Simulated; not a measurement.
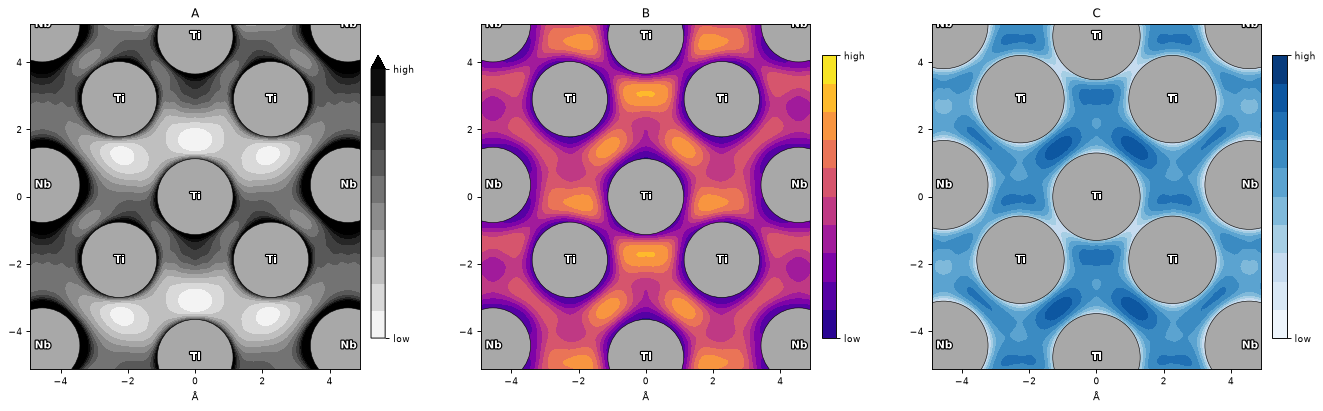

Ti3Nb: 3 fields on the (010) plane of the conventional cell, with unlabelled colour scales. Grey discs cover the atomic cores.

Space group Amm2; a structure from a database of computed crystals, not necessarily the ambient phase; computed without spin polarisation.

Method: DFT HSE06, scalar-relativistic, plane waves, PAW.

```cif
data_structure
_symmetry_space_group_name_H-M 'P 1'
_symmetry_Int_Tables_number 1
_cell_length_a 9.0919
_cell_length_b 3.2200
_cell_length_c 4.7770
_cell_angle_alpha 90.000
_cell_angle_beta 90.000
_cell_angle_gamma 90.000
_cell_volume 139.85
loop_
_atom_site_label
_atom_site_type_symbol
_atom_site_fract_x
_atom_site_fract_y
_atom_site_fract_z
_atom_site_occupancy
Ti1 Ti 0.00000 0.00000 0.17808 1
Ti2 Ti 0.00000 0.50000 0.67808 1
Ti3 Ti 0.24852 0.50000 0.28527 1
Ti4 Ti 0.24852 0.00000 0.78527 1
Ti5 Ti 0.75148 0.50000 0.28527 1
Ti6 Ti 0.75148 0.00000 0.78527 1
Nb1 Nb 0.50000 0.00000 0.25138 1
Nb2 Nb 0.50000 0.50000 0.75138 1
```

The panels show electron localisation function, electrostatic potential energy of an electron and valence pseudo-density in some order. Assign them.

Answer. Panel A: valence pseudo-density. Panel B: electron localisation function. Panel C: electrostatic potential energy of an electron (low next to the atoms, rising into the space between them).

Timing: the HSE06 single point behind this (4 atoms in its input) took 20 min of wall time on 2 threads of Intel Xeon 6975P-C (Granite Rapids). Launch command: `dft run input.yaml --threads 2 --pin off --max-ram 5120MiB --backend cpu --events-out ev --progress --plain --runs-dir out`. The host was shared, so the time is rough. The program was a development build.
